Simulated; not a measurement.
# Run report: Al2O3, geometry relaxation (part 2 of 2)

The same run, continued: Al2O3 (5 atoms in the cell); DFT r2SCAN, scalar-relativistic, plane waves, PAW, no spin polarisation; cutoff 500 eV, 12×12×12 k-mesh, Gaussian smearing of 0.02 eV. The structure derives from a Materials Project entry.

Geometry of the input (Å; fractional positions):
```
1.5008  0.8665  5.7667
-1.5008  0.8665  5.7667
0.0000  -1.7330  5.7667
Al 0.8071  0.8071  0.8071
Al 0.3067  0.3067  0.3067
O  0.9718  0.9718  0.9718
O  0.4179  0.4179  0.4179
O  0.1935  0.1935  0.1935
```

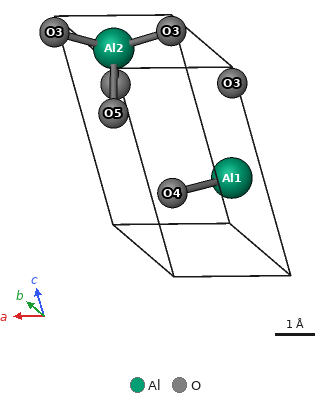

Fig. 1: The geometry at step 2 of the log (ball-and-stick view of the reduced cell, seen at an oblique angle; atoms are numbered from 1 in the order of the input).

### Log, continued
```
SCF iter   1: F=—  HF=-2794.780739 eV  |F-HF|=—  |Δ(HF+E_count)|=         —  Δρ=3.80e-5  dr2=5.14e-7  dr2_τ=1.07e-6  ethr=2.12e-9  ⟨swp⟩=2.7  Hψ=18263  notcnv=0
preconditioner: auto → none  [insulator: Δε(μ)=5.065 eV  Ē_g=18.002 eV  σ=0.020 eV  W_gap=1.00  n_scr=10 (ndim 8)  ℏωp=27.1 eV  f_vac=0.000  D(μ)=0.00/eV (n_scr^D=0)  ε∞_Penn≈3.3]
SCF iter   2: F=—  HF=-2794.780739 eV  |F-HF|=—  |Δ(HF+E_count)|=   8.35e-8  Δρ=1.58e-5  dr2=6.67e-8  dr2_τ=1.32e-8  ethr=2.12e-9  ⟨swp⟩=2.0  Hψ=4957  notcnv=0
SCF iter   3: F=—  HF=-2794.780739 eV  |F-HF|=—  |Δ(HF+E_count)|=   1.26e-9  Δρ=8.00e-6  dr2=1.63e-8  dr2_τ=2.65e-9  ethr=2.78e-10  ⟨swp⟩=2.3  Hψ=5145  notcnv=0
SCF iter   4: F=-2794.780739 eV  HF=-2794.780739 eV  |F-HF|=3.66e-10  |Δ(HF+E_count)|=   1.34e-9  Δρ=2.29e-6  dr2=1.29e-9  dr2_τ=2.10e-10  ethr=2.16e-11  ⟨swp⟩=7.0  Hψ=16065  notcnv=0
SCF 4 converged in 4 iterations: F = -2794.780739 eV  dr2 = 1.29e-9
relax step   4: F+E_penalty+E_count = -2794.78073869 eV  Δ(F+E_penalty+E_count) = -2.790e-6 eV  max|allowed force component| = 7.310e-3 eV/Å  Δτ_max = 0.0002 Å  P = -0.011 GPa  Ω = 45.137 Å³  energy of the carried Pulay correction = -6.555e-5 eV  (4 SCF iters, dr2 threshold 5.19e-9 eV, accepted)
Crystal: 5 atoms, lattice volume = 45.135 Å³
iter 1 solved again at ethr=1.66e-8 eV; its pass at ethr=3.10e-3 eV (dr2=3.99e-6 eV) is discarded
SCF iter   1: F=—  HF=-2794.780745 eV  |F-HF|=—  |Δ(HF+E_count)|=         —  Δρ=1.22e-4  dr2=4.48e-6  dr2_τ=5.49e-5  ethr=1.66e-8  ⟨swp⟩=2.0  Hψ=17516  notcnv=0
preconditioner: auto → none  [insulator: Δε(μ)=5.065 eV  Ē_g=18.003 eV  σ=0.020 eV  W_gap=1.00  n_scr=10 (ndim 8)  ℏωp=27.1 eV  f_vac=0.000  D(μ)=0.00/eV (n_scr^D=0)  ε∞_Penn≈3.3]
SCF iter   2: F=—  HF=-2794.780746 eV  |F-HF|=—  |Δ(HF+E_count)|=   9.36e-7  Δρ=6.00e-5  dr2=8.21e-7  dr2_τ=8.02e-8  ethr=1.66e-8  ⟨swp⟩=2.4  Hψ=5462  notcnv=0
SCF iter   3: F=—  HF=-2794.780747 eV  |F-HF|=—  |Δ(HF+E_count)|=   9.93e-8  Δρ=2.24e-5  dr2=1.51e-7  dr2_τ=2.26e-8  ethr=3.42e-9  ⟨swp⟩=2.0  Hψ=4986  notcnv=0
SCF iter   4: F=—  HF=-2794.780746 eV  |F-HF|=—  |Δ(HF+E_count)|=   3.07e-8  Δρ=8.30e-6  dr2=1.20e-8  dr2_τ=1.71e-9  ethr=6.28e-10  ⟨swp⟩=2.0  Hψ=5217  notcnv=0
SCF iter   5: F=-2794.780746 eV  HF=-2794.780746 eV  |F-HF|=9.51e-10  |Δ(HF+E_count)|=   1.28e-9  Δρ=2.57e-6  dr2=1.75e-9  dr2_τ=3.17e-10  ethr=1.39e-11  ⟨swp⟩=7.0  Hψ=16062  notcnv=0
SCF 5 converged in 5 iterations: F = -2794.780746 eV  dr2 = 1.75e-9
relax step   5: F+E_penalty+E_count = -2794.78074649 eV  Δ(F+E_penalty+E_count) = -7.799e-6 eV  max|allowed force component| = 5.809e-3 eV/Å  Δτ_max = 0.0010 Å  P = +0.000 GPa  Ω = 45.135 Å³  energy of the carried Pulay correction = -6.437e-5 eV  (5 SCF iters, dr2 threshold 3.34e-9 eV, accepted)
Crystal: 5 atoms, lattice volume = 45.134 Å³
iter 1 solved again at ethr=8.45e-10 eV; its pass at ethr=3.10e-3 eV (dr2=2.03e-7 eV) is discarded
SCF iter   1: F=—  HF=-2794.780747 eV  |F-HF|=—  |Δ(HF+E_count)|=         —  Δρ=1.82e-5  dr2=2.06e-7  dr2_τ=7.69e-7  ethr=8.45e-10  ⟨swp⟩=2.1  Hψ=16761  notcnv=0
SCF iter   2: F=—  HF=-2794.780747 eV  |F-HF|=—  |Δ(HF+E_count)|=   3.11e-8  Δρ=1.03e-5  dr2=2.85e-8  dr2_τ=1.97e-9  ethr=8.45e-10  ⟨swp⟩=2.3  Hψ=4881  notcnv=0
SCF iter   3: F=—  HF=-2794.780747 eV  |F-HF|=—  |Δ(HF+E_count)|=   2.92e-9  Δρ=4.35e-6  dr2=5.39e-9  dr2_τ=1.01e-9  ethr=1.19e-10  ⟨swp⟩=2.6  Hψ=5232  notcnv=0
SCF iter   4: F=-2794.780747 eV  HF=-2794.780747 eV  |F-HF|=4.26e-10  |Δ(HF+E_count)|=  4.26e-10  Δρ=2.18e-6  dr2=1.16e-9  dr2_τ=2.00e-10  ethr=8.79e-12  ⟨swp⟩=7.0  Hψ=15426  notcnv=0
SCF 6 converged in 4 iterations: F = -2794.780747 eV  dr2 = 1.16e-9
relax step   6: F+E_penalty+E_count = -2794.78074741 eV  Δ(F+E_penalty+E_count) = -9.143e-7 eV  max|allowed force component| = 5.347e-4 eV/Å  Δτ_max = 0.0002 Å  P = +0.001 GPa  Ω = 45.134 Å³  energy of the carried Pulay correction = -6.423e-5 eV  (4 SCF iters, dr2 threshold 2.11e-9 eV, accepted)
Initial wavefunctions: pseudopotential atomic-orbital guess (no wavefunctions were taken with the density)
iter 1 solved again at ethr=7.00e-9 eV; its pass at ethr=3.10e-3 eV (dr2=1.68e-6 eV) is discarded
SCF iter   1: F=—  HF=-2794.780795 eV  |F-HF|=—  |Δ(HF+E_count)|=         —  Δρ=8.81e-5  dr2=6.51e-8  dr2_τ=1.66e-8  ethr=7.00e-9  ⟨swp⟩=3.1  Hψ=28454  notcnv=0
SCF iter   2: F=—  HF=-2794.780807 eV  |F-HF|=—  |Δ(HF+E_count)|=   1.14e-5  Δρ=4.40e-5  dr2=1.62e-8  dr2_τ=3.93e-7  ethr=2.71e-10  ⟨swp⟩=2.0  Hψ=5128  notcnv=0
SCF iter   3: F=—  HF=-2794.780810 eV  |F-HF|=—  |Δ(HF+E_count)|=   2.87e-6  Δρ=3.66e-6  dr2=4.61e-9  dr2_τ=8.79e-10  ethr=6.76e-11  ⟨swp⟩=2.0  Hψ=5481  notcnv=0
SCF iter   4: F=-2794.780810 eV  HF=-2794.780810 eV  |F-HF|=3.77e-11  |Δ(HF+E_count)|=   1.78e-9  Δρ=3.99e-7  dr2=2.93e-11  dr2_τ=7.72e-12  ethr=1.00e-12  ⟨swp⟩=5.0  Hψ=16623  notcnv=0
SCF 7 converged in 4 iterations: F = -2794.780810 eV  dr2 = 2.93e-11
relax step   7: F+E_penalty+E_count = -2794.78080955 eV  Δ(F+E_penalty+E_count) = -6.214e-5 eV  max|allowed force component| = 5.253e-4 eV/Å  Δτ_max = 0.0000 Å  P = -0.001 GPa  Ω = 45.134 Å³  stress off target by 1.25e-2 GPa  SCF on the basis re-selected at this cell (its energy is not comparable with the rows above)  (4 SCF iters)
basis re-selected at this cell: Δ(F+E_penalty+E_count) = -6.214e-5 eV, ΔP = -0.002 GPa vs the last step (what re-selecting the basis moved, of the pressure what is left beyond the Pulay correction that the steps carried, after the strain that the cell walked since its last selection, with what the two solves' SCF thresholds leave and, on support functions, any second-order correction that the steps lacked; it is no measure of the basis error at this ecutwfc). This SCF's stress stands 1.25e-2 GPa from its target on what of the cell is left free (relax.cell.stress_tol is 5.00e-2 GPa) and its largest allowed force component is 5.25e-4 eV/Å (relax.f_tol is 5.00e-3 eV/Å): within both
SCF converged after 4 iterations
Free energy (F): -2794.780810 eV
Harris-Foulkes:  -2794.780810 eV  (|F-HF|=3.77e-11)
Internal energy: -2794.780810 eV  (E = F + TS)
E sigma→0 (E₀):  -2794.780810 eV
Fermi energy:    9.945766 eV
--- Per-component energies (eV) ---
  E_band       = 3.105400
  E_kinetic    = 594.256876
  E_local      = -1039.372997  (includes V_loc(G=0)·N_el)
  E_nonlocal   = 159.635067
  E_hartree    = 386.809966
  E_xc         = -299.776621
  E_vxc        = -388.317627  (∫ρ·V_xc dr)
  E_paw        = -1428.332484  (= ΣΔE_a)
  E_vpaw       = -120.383513  (= ΣTr[D̂ρ^β])
  E_aug_tail   = 0.003267  (compensation charges beyond the density's cutoff)
  E_vtau       = 23.664301  (kinetic-family band-sum trace: ∫τ·v_τ [+ j·A + Jᵃ·Aᵃ] dr)
  E_ewald      = -1167.787845
  E_core_change = -0.216039  (= ΣΔE_core)
  E_smearing   = -0.000000  (= −TS)
  E_closure    = -0.000000  (closes the sum)
  Σ components = -2794.780810   (vs F -2794.780810, Δ=0.00e0)
--- Forces (eV/Å), atoms counted from 1 ---
  atom   1  Al    -0.00000000     0.00000000    -0.00023699
  atom   2  Al     0.00000000     0.00000000    -0.00016601
  atom   3  O     -0.00000000     0.00000000    -0.00063321
  atom   4  O     -0.00000000    -0.00000000     0.00007989
  atom   5  O      0.00000000    -0.00000000     0.00041676
  max |Σ_I F_I| component: 5.40e-4 eV/Å
--- Stress (GPa, compression-positive) ---
        0.004618       0.000000      -0.000000
        0.000000       0.004618       0.000000
       -0.000000       0.000000      -0.012492
  P = ⅓ Tr σ = -0.0011 GPa (-0.011 kbar)
--- Band table (eV; the first three rows and the last of 189) ---
  k-point 0: bands = ["-13.3970", "-11.6318", "-10.4815", "2.3574", "2.8941", "3.4305", "3.4305", "5.4870", "5.4870", "6.4021", "6.4021", "7.4131", "12.4784", "16.0129", "16.1548", "21.0056", "21.0056"]
  k-point 1: bands = ["-13.3273", "-11.5928", "-10.4541", "2.1546", "2.8477", "3.3869", "3.4526", "5.3650", "5.4021", "6.1297", "6.4067", "7.3153", "12.8811", "16.2215", "16.3639", "20.7144", "21.2301"]
  k-point 2: bands = ["-13.1288", "-11.4817", "-10.3853", "1.6786", "2.6411", "3.2712", "3.4511", "4.9478", "5.1915", "5.7263", "6.4014", "7.0654", "13.7879", "16.5120", "17.0270", "20.1376", "20.7919"]
  k-point 188: bands = ["-13.1656", "-12.2213", "-10.0669", "1.3023", "3.4165", "3.4165", "5.2821", "5.5593", "5.5593", "5.6009", "6.3425", "6.3425", "13.9191", "14.7181", "16.0292", "20.9231", "20.9231"]
--- Relaxed structure (6 steps of the walk, 6 accepted, 1 SCFs on fresh bases) ---
  F+E_penalty+E_count = -2794.78080955 eV   max|allowed force component| = 5.253e-4 eV/Å   (the final SCF, on the basis selected at the relaxed cell)
  cell:  # Å, volume = 45.1344 Å³
    - [1.5013901911246263, 0.8668280309877611, 5.78002851065983]
    - [-1.5013901911246263, 0.8668280309877611, 5.78002851065983]
    - [-4.674449948518372e-20, -1.7336560620256372, 5.780028510652314]
  atoms:
    - { symbol: Al, position: [0.8069506708838156, 0.8069506708838156, 0.8069506708838158] }
    - { symbol: Al, position: [0.306681400663803, 0.306681400663803, 0.306681400663803] }
    - { symbol: O, position: [0.9719496620252003, 0.9719496620252003, 0.9719496620252003] }
    - { symbol: O, position: [0.41786723376935, 0.41786723376935, 0.41786723376935003] }
    - { symbol: O, position: [0.19355001265783073, 0.19355001265783073, 0.19355001265783073] }
```

### Trajectory as extended XYZ (Å, eV, eV/Å), 7 frames, from step=1 to step=7
```
5
Lattice="1.5008 0.8665 5.7667 -1.5008 0.8665 5.7667 0.0000 -1.7330 5.7667" Properties=species:S:1:pos:R:3:forces:R:3 step=1 energy=-2794.78038 pressure_GPa=0.68
Al    0.0000    0.0000   13.9623    0.0000   0.0000  -0.0230
Al    0.0000    0.0000    5.3066    0.0000   0.0000  -0.0015
O     0.0000    0.0000   16.8128    0.0000   0.0000   0.0098
O     0.0000    0.0000    7.2293    0.0000   0.0000  -0.0088
O     0.0000    0.0000    3.3475    0.0000   0.0000   0.0231
5
Lattice="1.5010 0.8666 5.7742 -1.5010 0.8666 5.7742 0.0000 -1.7332 5.7742" Properties=species:S:1:pos:R:3:forces:R:3 step=2 energy=-2794.78067 pressure_GPa=0.34
Al    0.0000    0.0000   13.9799    0.0000   0.0000  -0.0171
Al    0.0000    0.0000    5.3136    0.0000   0.0000  -0.0045
O     0.0000    0.0000   16.8352    0.0000   0.0000   0.0050
O     0.0000    0.0000    7.2377    0.0000   0.0000   0.0194
O     0.0000    0.0000    3.3527    0.0000   0.0000  -0.0034
5
Lattice="1.5015 0.8669 5.7799 -1.5015 0.8669 5.7799 0.0000 -1.7337 5.7799" Properties=species:S:1:pos:R:3:forces:R:3 step=3 energy=-2794.78074 pressure_GPa=-0.01
Al    0.0000    0.0000   13.9928    0.0000   0.0000  -0.0034
Al    0.0000    0.0000    5.3189    0.0000   0.0000  -0.0092
O     0.0000    0.0000   16.8524    0.0000   0.0000   0.0029
O     0.0000    0.0000    7.2452    0.0000   0.0000   0.0061
O     0.0000    0.0000    3.3556    0.0000   0.0000   0.0031
5
Lattice="1.5014 0.8668 5.7802 -1.5014 0.8668 5.7802 0.0000 -1.7337 5.7802" Properties=species:S:1:pos:R:3:forces:R:3 step=4 energy=-2794.78074 pressure_GPa=-0.01
Al    0.0000    0.0000   13.9935    0.0000   0.0000  -0.0034
Al    0.0000    0.0000    5.3190    0.0000   0.0000  -0.0074
O     0.0000    0.0000   16.8533    0.0000   0.0000   0.0034
O     0.0000    0.0000    7.2457    0.0000   0.0000   0.0041
O     0.0000    0.0000    3.3559    0.0000   0.0000   0.0028
5
Lattice="1.5014 0.8668 5.7801 -1.5014 0.8668 5.7801 0.0000 -1.7337 5.7801" Properties=species:S:1:pos:R:3:forces:R:3 step=5 energy=-2794.78075 pressure_GPa=0.00
Al    0.0000    0.0000   13.9925    0.0000   0.0000   0.0057
Al    0.0000    0.0000    5.3180    0.0000   0.0000  -0.0028
O     0.0000    0.0000   16.8540    0.0000   0.0000   0.0003
O     0.0000    0.0000    7.2460    0.0000   0.0000  -0.0025
O     0.0000    0.0000    3.3563    0.0000   0.0000  -0.0012
5
Lattice="1.5014 0.8668 5.7800 -1.5014 0.8668 5.7800 0.0000 -1.7337 5.7800" Properties=species:S:1:pos:R:3:forces:R:3 step=6 energy=-2794.78075 pressure_GPa=0.00
Al    0.0000    0.0000   13.9926    0.0000   0.0000  -0.0003
Al    0.0000    0.0000    5.3179    0.0000   0.0000  -0.0002
O     0.0000    0.0000   16.8537    0.0000   0.0000  -0.0006
O     0.0000    0.0000    7.2459    0.0000   0.0000   0.0001
O     0.0000    0.0000    3.3562    0.0000   0.0000   0.0004
5
Lattice="1.5014 0.8668 5.7800 -1.5014 0.8668 5.7800 0.0000 -1.7337 5.7800" Properties=species:S:1:pos:R:3:forces:R:3 step=7 energy=-2794.78081 pressure_GPa=-0.00
Al    0.0000    0.0000   13.9926    0.0000   0.0000  -0.0002
Al    0.0000    0.0000    5.3179    0.0000   0.0000  -0.0002
O     0.0000    0.0000   16.8537    0.0000   0.0000  -0.0006
O     0.0000    0.0000    7.2459    0.0000   0.0000   0.0001
O     0.0000    0.0000    3.3562    0.0000   0.0000   0.0004
```

### Summary

```csv
quantity,value
outcome,converged
space group (tolerance 0.01 Å),R3m (160)
electrons treated,24
free energy,−2794.7808 eV
Fermi energy,9.946 eV
gap on the k-point mesh,5.07 eV
pressure,0.00 GPa
final volume,45.13 Å³
largest force (length of the vector) at the end,0.001 eV/Å
final cell,"a = 6.034 Å, b = 6.034 Å, c = 6.034 Å, α = 28.81°, β = 28.81°, γ = 28.81°"
hardware,"2 threads of Intel Xeon @ 2.50GHz (Skylake/Cascade Lake), 32 GiB of memory available, shared host"
wall time,1.7 min (CPU time 3.4 min)
peak memory,0.69 GiB
```
